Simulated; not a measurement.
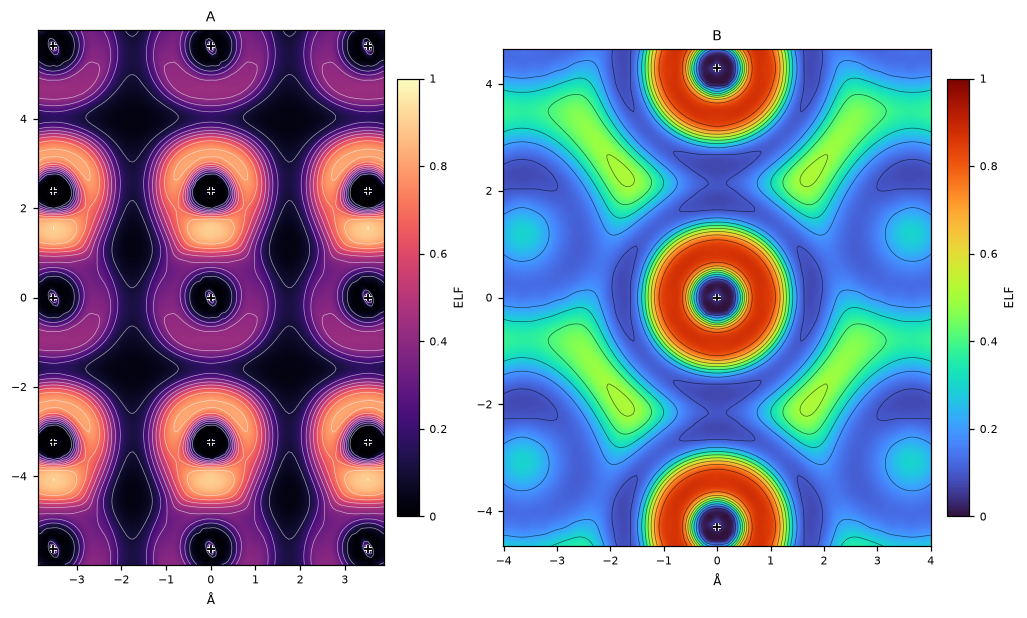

The ELF of 2 systems, each on a plane through atoms (crosses mark nuclei in the plane).

The calculation used an electronic-structure code, DFT PBEsol, scalar-relativistic, plane waves, PAW.

System 1: Ba, the (100) plane of the conventional cell. Space group P2₁/m; a structure from a database of computed crystals, not necessarily the ambient phase; changed on purpose from its base cell (strained and moved within a subgroup).

```yaml
crystal:
  lattice:
    - [3.51871, 2.24581, 0.00000]
    - [0.00000, 0.00000, -7.31688]
    - [-3.59523, 2.35500, 0.00000]
  atoms:
    - { symbol: Ba, position: [0.31343, 0.75000, 0.28062] }
    - { symbol: Ba, position: [0.68657, 0.25000, 0.71938] }
```

System 2: GeP, the (010) plane of the conventional cell. Space group I4mm; computed without spin polarisation.

```
Ge P
1.0
     3.52458    0.00000    0.00000
     0.00000    3.52458    0.00000
     0.00000    0.00000    5.62734
Ge P
2 2
Direct
  0.00000 0.00000 0.00167
  0.50000 0.50000 0.50167
  0.00000 0.00000 0.42533
  0.50000 0.50000 0.92533
```

Which map belongs to which system?

Answer. Panel A is system 2, GeP: the plane holds Ge and P. Ge–P (2.38 Å): the ELF peaks at about 0.90 in the valence shell of P, 0.8 Å from its nucleus, and is about 0.80 at the midpoint. Panel B is system 1, Ba: the plane holds Ba. Ba–Ba (4.30 Å): the ELF is about 0.10 at the midpoint (no shared electron pair shows on this line).

Wall time of the runs with 2 atoms in the input: PBEsol single point, 30 s; PBEsol cell relaxation, 98 s. They ran on one thread (processor not recorded). Launch command: `dft run input.yaml --threads 1 --pin off --max-ram 1331MiB --backend cpu --events-out ev --progress --plain --runs-dir out`. The times give a sense of scale, and aren't a controlled comparison. The program was a development build.
